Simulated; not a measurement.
## Electronic structure of MnCu$_{2}$SnS$_{4}$ in real space

The calculation's input:

```
crystal:
  lattice:
    - [-2.753128, 2.753128, 5.417614]
    - [2.753128, -2.753128, 5.417614]
    - [2.753128, 2.753128, -5.417614]
  atoms:
    - { symbol: Mn, position: [0.0, 0.0, 0.0], spin: 4.34 }
    - { symbol: Cu, position: [0.75, 0.25, 0.5] }
    - { symbol: Cu, position: [0.25, 0.75, 0.5] }
    - { symbol: Sn, position: [0.5, 0.5, 0.0] }
    - { symbol: S, position: [0.379198, 0.88998, 0.0] }
    - { symbol: S, position: [0.88998, 0.379198, 0.0] }
    - { symbol: S, position: [0.620802, 0.620802, 0.510782] }
    - { symbol: S, position: [0.11002, 0.11002, 0.489218] }
basis:
  ecutwfc: 420
kpoints:
  mp_grid: { grid: [10, 10, 10] }
hamiltonian:
  xc: pbe
scf:
  occupations: { method: gaussian, width: 0.1 }
output:
  forces: true
  stress: true
  eigenvalues: true
  populations: true
  write_density: true
  write_potential: true
  elf: true
  volumetric_format: npy
magnetization:
  spin_polarized: true
relax:
  adjacent_minimum: "off"
  f_tol: 0.005
  max_steps: 80
  cell: { stress_tol: 0.05 }
```

Launched as:

```sh
dft run input.yaml --threads 2 --pin off --max-ram 5120MiB --backend cpu --events-out ev --progress --plain --runs-dir out
```

Below, planes, directions and counts refer to the conventional cell (a = 5.51 Å, b = 5.51 Å, c = 10.89 Å, α = 90.00°, β = 90.00°, γ = 90.00°).

The fields are those of the relaxed geometry.

Space group I-42m; a structure from a database of computed crystals, not necessarily the ambient phase; spin-polarised.

These are results of DFT PBE, scalar-relativistic, plane waves, PAW, not measurements.

Core electrons are frozen (PAW), and the valence fields are smoothed inside the atomic spheres.

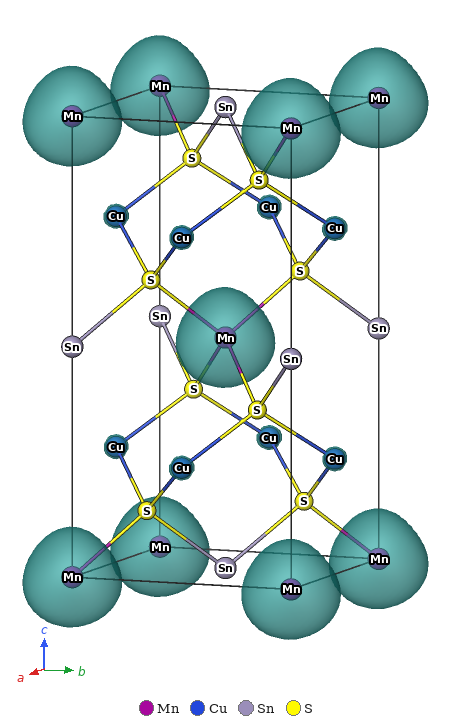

Figure 1. Isosurfaces of the magnetisation density (up minus down) at +0.08 (teal) and −0.08 e/Å³ (pink), seen slightly off an axis. Sticks mark near contacts.

Describe the spin distribution.

Answer. The spin density sits on Mn: +3.9 μB (×2) in one cell of 16 atoms, with smaller moments on Cu (up to +0.05 μB): parallel moments, as they must be, since the calculation's own cell holds one magnetic site. The cell of the calculation (8 atoms) carries 4.9 μB of net spin moment. Only one sign reaches the isovalue.

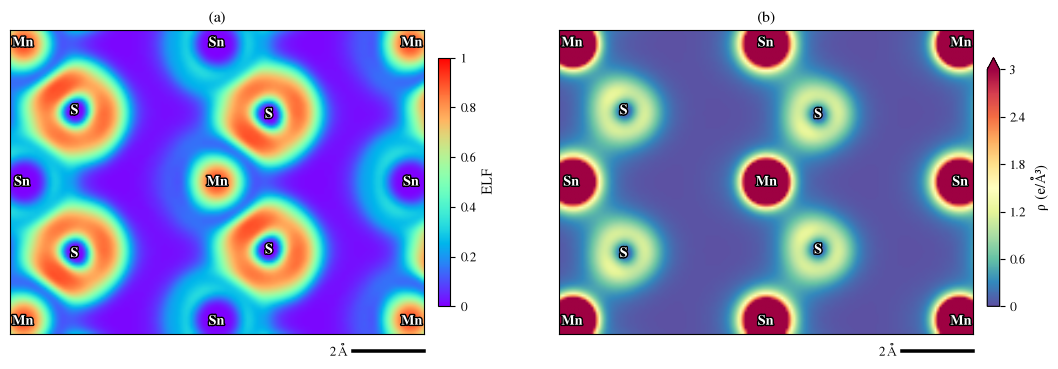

Figure 2. (a) electron localisation function; (b) valence charge density (pseudo) on the (110) plane of the conventional cell.

Interpret the plot.

Answer. Atoms in the plane: Mn, Sn and S.
Mn–S (2.40 Å): ρ at the midpoint is about 0.48 e/Å³; the ELF peaks at about 0.90 in the valence shell of S, 0.9 Å from its nucleus, and is about 0.50 at the midpoint.
Sn–S (2.48 Å): ρ at the midpoint is about 0.52 e/Å³; the ELF peaks at about 0.85 in the valence shell of S, 0.8 Å from its nucleus, and is about 0.55 at the midpoint.
Between the atoms the lowest density in this plane is 0.02 e/Å³.
The features right at Mn lie inside the PAW spheres, where the map follows smoothed inner orbitals and isn't to be read closely.

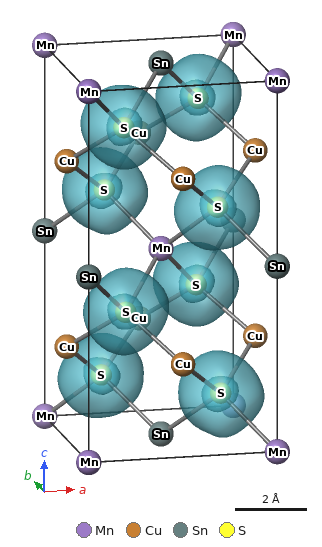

Figure 3. Isosurface of the electron localisation function at 0.65 (cyan), seen slightly off an axis. Only the valence region is drawn (cores and ρ < 0.01 e/Å³ removed). Sticks mark near contacts.

Identify the bonds, lone pairs and shells in this picture.

Answer. At this value the surface marks out eight regions wrapped around S (the valence shell of each), counted in one cell of 16 atoms. Regions shared between cells count once. Along the contacts the grid gives the following. Cu–S (2.32 Å): the ELF peaks at about 0.90 in the valence shell of S, 0.8 Å from its nucleus, and is about 0.45 at the midpoint.

Does the calculation make it a metal, or give it a gap?

Answer. It has no gap at the Fermi level in this calculation; for some compounds with open d or f shells that is a failure of the functional, or of the magnetic order tried, and not a property.

A run of the PBE cell relaxation behind this (8 atoms in its input) took 8.9 min (wall time) on 2 threads of Intel Xeon Platinum 8488C (Sapphire Rapids), with a peak memory of 1.5 GiB. The host was shared, and the program was a development build.
